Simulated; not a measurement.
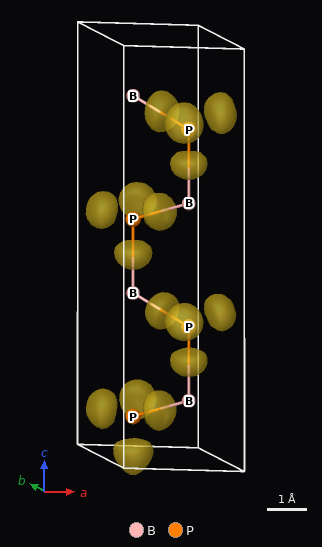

The picture shows: BP. Isosurface of the electron localisation function at 0.85 (yellow), seen slightly off an axis. Only the valence region is drawn (cores and ρ < 0.01 e/Å³ removed). Sticks mark near contacts.

Space group P3m1; a cell that goes back to a database of computed crystals (as listed there, or changed since), not necessarily the ambient phase; not relaxed (largest force 1.6 eV/Å); computed pressure about −3 GPa in this cell.

Computed with DFT PBE, scalar-relativistic, plane waves, PAW.

Core electrons are frozen (PAW), and the valence fields are smoothed inside the atomic spheres.

```yaml
crystal:
  lattice:
    - [1.59987, -2.77106, 0.00000]
    - [1.59987, 2.77106, 0.00000]
    - [0.00000, 0.00000, 11.36123]
  atoms:
    - { symbol: B, position: [0.33333, 0.66667, 0.84660] }
    - { symbol: B, position: [0.33333, 0.66667, 0.37961] }
    - { symbol: B, position: [0.66667, 0.33333, 0.61311] }
    - { symbol: B, position: [0.66667, 0.33333, 0.14611] }
    - { symbol: P, position: [0.33333, 0.66667, 0.08738] }
    - { symbol: P, position: [0.33333, 0.66667, 0.55438] }
    - { symbol: P, position: [0.66667, 0.33333, 0.78787] }
    - { symbol: P, position: [0.66667, 0.33333, 0.32088] }
```

Question: Identify the bonds, lone pairs and shells in this picture.

Answer: The surface consists of 15 regions between bonded B–P atoms (shared pairs) and one lobe on P, pointing away from the bonds (lone pairs), counted in one cell of 8 atoms. Any copies at cell faces, edges or corners count once.

Values along some short contacts:
B–P (1.96 Å): the ELF peaks at about 0.95 between the atoms: localised, covalent bonding.

Question: Does the calculation give a band gap?

Answer: It is gapped, with a Kohn–Sham gap of 1.1 eV at the computed k-points (the band edges may lie off the mesh, which would make the gap smaller).

Time and hardware: the PBE single point behind this (8 atoms in its input) needed 6.1 s of wall time on 2 threads of Arm Neoverse V1, with a peak memory of 0.36 GiB. Command: `dft run input.yaml --threads 2 --pin off --max-ram 5120MiB --backend cpu --events-out ev --progress --plain --runs-dir out`. The host was shared, and the program was a development build.
